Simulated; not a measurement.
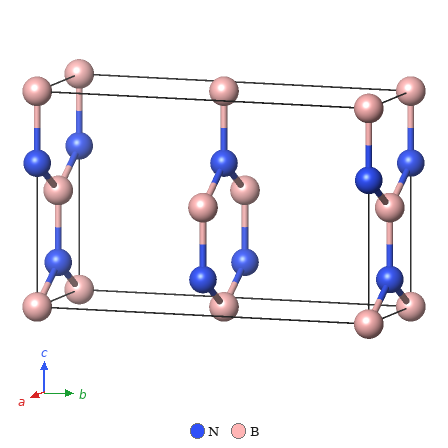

System: BN, space group Fmm2 (No. 42). The picture shows the conventional cell.

Structure:
```cif
data_structure
_symmetry_space_group_name_H-M 'P 1'
_symmetry_Int_Tables_number 1
_cell_length_a 4.1121
_cell_length_b 2.5017
_cell_length_c 3.7127
_cell_angle_alpha 80.290
_cell_angle_beta 36.846
_cell_angle_gamma 62.865
_cell_volume 18.95
loop_
_atom_site_label
_atom_site_type_symbol
_atom_site_fract_x
_atom_site_fract_y
_atom_site_fract_z
_atom_site_occupancy
N1 N 0.66665 0.66665 0.33335 1
B1 B 0.00005 0.00005 0.99995 1
```

Computed with an electronic-structure code: all-electron LAPW DFT, no spin polarisation; energies at scaled volumes of the given cell, shape and fractions fixed, counted from the fit's minimum, third-order Birch-Murnaghan fit. Level: PBE.

k mesh 13×13×13; occupations Fermi–Dirac; smearing width 0.05 eV; potentials all electron LAPW, scalar relativistic; program settings basis error eV/atom 0.0005.

Predict the energy and pressure against volume. The volume takes the values 8.91, 9.10, 9.29, 9.48, 9.67, 9.86, 10.04 Å³/atom.

A third-order Birch–Murnaghan fit gives V0 = 9.61 Å³/atom, B0 = 225 GPa and B′ = 3.6. The energy is 40.20 meV/atom at volume 8.91 Å³/atom and 12.97 meV/atom at 10.04 Å³/atom; the lowest computed point is at volume 9.67 Å³/atom (0.24 meV/atom). The pressure falls from 19.47 GPa at volume 8.91 Å³/atom to −9.21 GPa at 10.04 Å³/atom, and changes sign near 9.61 Å³/atom.

```
volume (Å³/atom)  energy (meV/atom)  pressure (GPa)
            8.91              40.20           19.47
            9.10              20.73           13.54
            9.29               7.96            8.13
            9.48               1.30            3.19
            9.67               0.24           -1.32
            9.86               4.27           -5.44
           10.04              12.97           -9.21
```

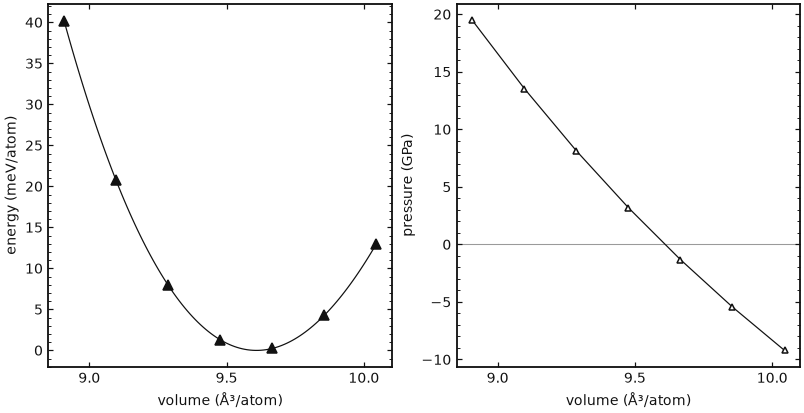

Caveats: shape and atomic fractions are frozen while scaling, which makes layered, chain and framework solids too stiff.

Run time: the PBE equation of state behind this (2 atoms in its input) took 8 min of wall time on one thread of Intel Xeon Platinum 8259CL (Skylake/Cascade Lake). The host was shared, and the program was a development build.
